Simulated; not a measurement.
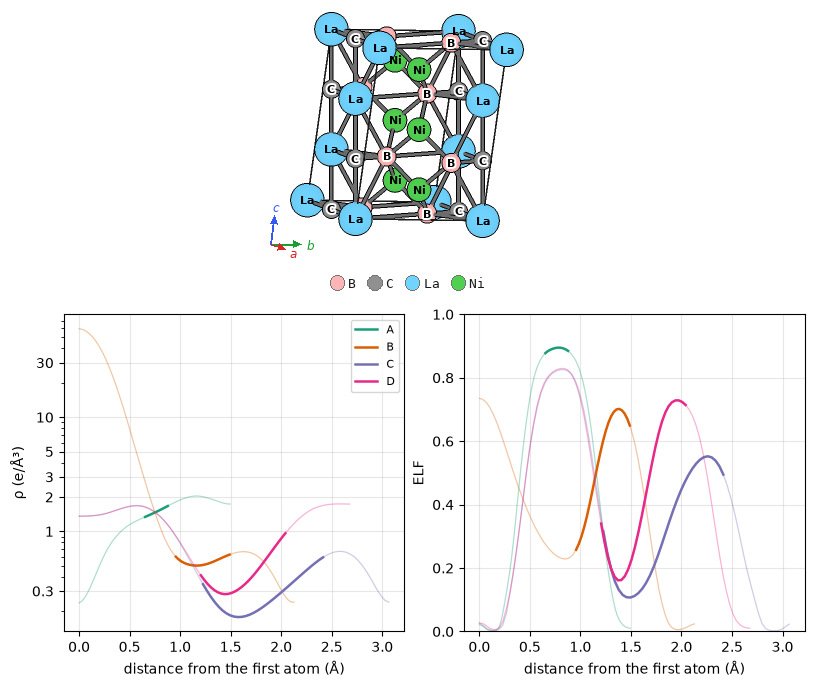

Figure 1: LaNi2B2C. Valence pseudo-density and electron localisation function along straight lines between neighbouring atoms. Thin, pale parts lie inside the atomic spheres. The structure is drawn too.

Space group I4/mmm; a cell that goes back to a database of computed crystals (as listed there, or changed since), not necessarily the ambient phase; computed without spin polarisation.

The calculation used an electronic-structure code, DFT PBE, scalar-relativistic, plane waves, PAW.

Core electrons are frozen (PAW), and the valence fields are smoothed inside the atomic spheres.

```
CELL_PARAMETERS angstrom
3.78618 3.78618 0.00000
1.89309 1.89309 4.92755
7.57237 -3.78618 0.00000
ATOMIC_POSITIONS crystal
B 0.65157 0.69687 0.00000
B 0.98490 0.69687 0.33333
B 0.31823 0.69687 0.66667
B 0.34843 0.30313 0.00000
B 0.68177 0.30313 0.33333
B 0.01510 0.30313 0.66667
C 0.50000 0.00000 0.00000
C 0.83333 0.00000 0.33333
C 0.16667 0.00000 0.66667
La 0.00000 0.00000 0.00000
La 0.33333 0.00000 0.33333
La 0.66667 0.00000 0.66667
Ni 0.08333 0.50000 0.83333
Ni 0.41667 0.50000 0.16667
Ni 0.75000 0.50000 0.50000
Ni 0.91667 0.50000 0.16667
Ni 0.25000 0.50000 0.50000
Ni 0.58333 0.50000 0.83333
```

Question: Which curve belongs to which contact (B–C, La–B, La–C and Ni–B)? The first atom named is at distance zero.

Answer: Curve A: B–C (1.49 Å): ρ is about 1.5 e/Å³ halfway; the ELF peaks at about 0.90 between the atoms. Curve B: Ni–B (2.13 Å): ρ is about 0.52 e/Å³ halfway; the ELF peaks at about 0.70 in the valence shell of B, 0.7 Å from its nucleus, and is about 0.35 at the midpoint. Curve C: La–B (3.07 Å): the density is about 0.18 e/Å³ at the midpoint; the ELF peaks at about 0.55 in the valence shell of B, 0.8 Å from its nucleus, and drops to about 0.10 between the two atoms: no localised pair shows between them. Curve D: La–C (2.68 Å): ρ is about 0.31 e/Å³ halfway; the ELF peaks at about 0.75 in the valence shell of C, 0.7 Å from its nucleus, and drops to about 0.15 between the two atoms; no localised pair shows between them.

Timing: the PBE single point behind this (18 atoms in its input) took 9.4 s of wall time on 8 threads of Arm Neoverse V1, with a peak memory of 1.5 GiB. Launch command: `dft run input.yaml --threads 8 --pin off --max-ram 14336MiB --backend cpu --events-out ev --progress --plain --runs-dir out`. The host was shared with other jobs. The program was a development build.
